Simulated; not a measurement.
Structure data:

```
Ca C
1.0
     3.77869    0.00000    0.00000
     0.00000    4.87074    0.00000
     0.00000    0.00000    5.32990
Ca C
2 4
Direct
  0.00000 0.00000 0.00000
  0.50000 0.50000 0.50000
  0.00000 0.87182 0.50000
  0.00000 0.12818 0.50000
  0.50000 0.37182 0.00000
  0.50000 0.62818 0.00000
```

> Characterise the structure given above.

The structure is one of CaC₂. The structure has Immm (No. 71) symmetry and a body-centred orthorhombic lattice. The cell has 6 atoms, namely 2 Ca, 4 C. Every Ca atom has eight C at 2.62 to 2.74 Å as neighbours. C bonds to four Ca and one C (2.62 to 2.74 Å to Ca, 1.25 Å to C). The bonds build a three-dimensional framework.

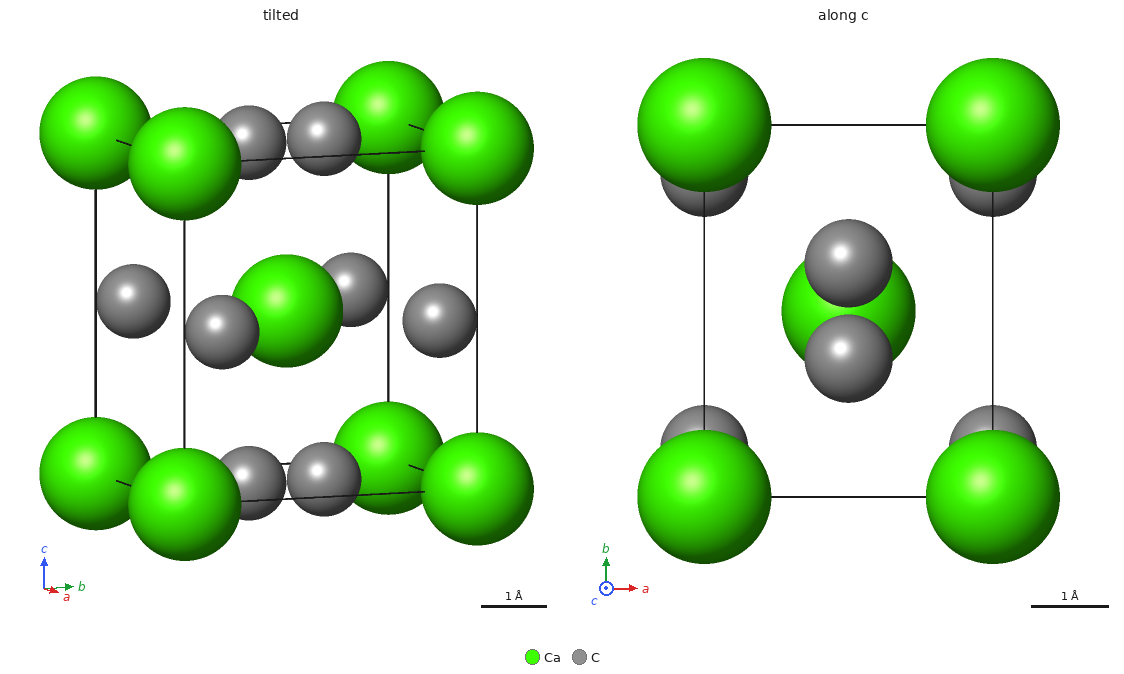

A spheres-only rendering, viewed slightly off an axis and along the c axis. One conventional unit cell is outlined, and atoms on its boundary appear in each equivalent place. Colours: calcium green, carbon grey.

Origin of the cell: a structure listed in the Materials Project. Earlier steps of the study may have refined or changed the cell and positions. It was the input of a calculation with the program.

The run behind this (3 atoms in its input) took 45 s of wall time on 2 threads of AMD EPYC 7B13 (Zen 3), with a peak memory of 0.6 GiB. Launch command: `dft run input.yaml --threads 2 --pin off --max-ram 3686MiB --backend cpu --events-out ev --progress --plain --runs-dir out`. The host was shared, so the time is rough. The program was a development build.
